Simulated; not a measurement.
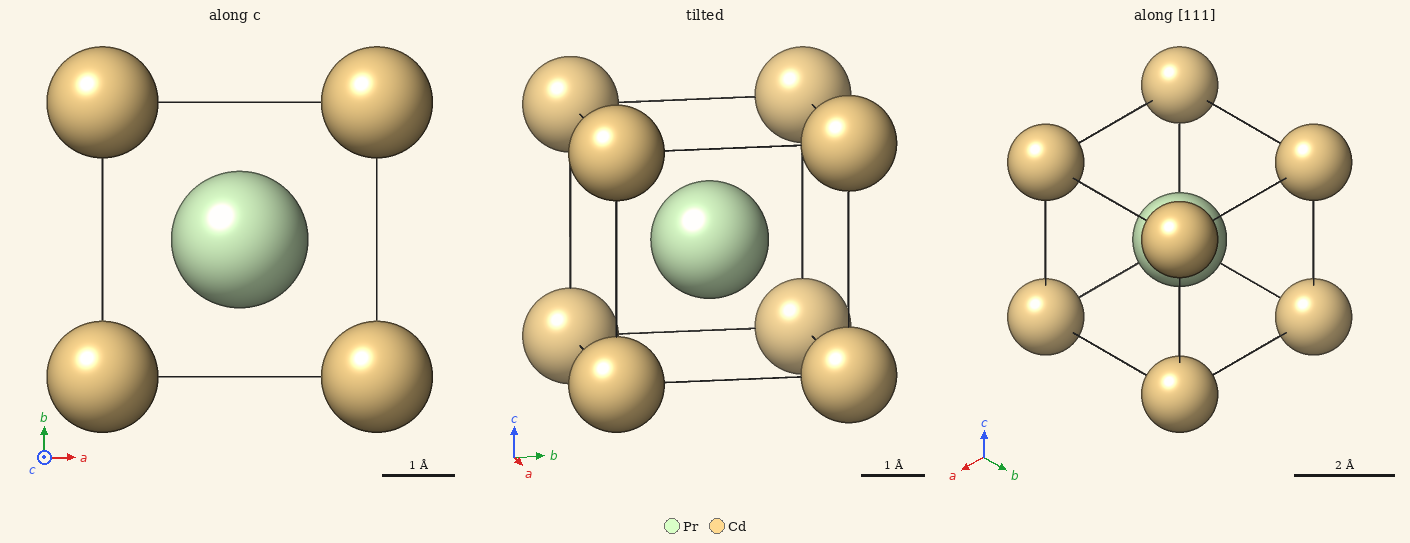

A spheres-only picture of a crystal structure, seen along the c axis, slightly off an axis and along [111]. The conventional unit cell is drawn as a box.

Cell dimensions are a = 3.820 Å, b = 3.820 Å, c = 3.820 Å, α = 90.00°, β = 90.00°, γ = 90.00°.

Q: Formula?

A: PrCd. The cell holds 1 Pr, 1 Cd, counting shared atoms by their share.

Q: Determine the space group.

A: Pm-3m (No. 221), with Pr on 1b and Cd on 1a.

Q: What structure family is shown?

A: Caesium chloride (CsCl, B2) type.

Starting structure: a structure as deposited in the Crystallography Open Database. Earlier steps of the study may have refined or changed the cell and positions. It went into a calculation with the program.

Cost: the run behind this (2 atoms in its input) took 2.1 min of wall time on one thread (processor not recorded). The program was a development build.
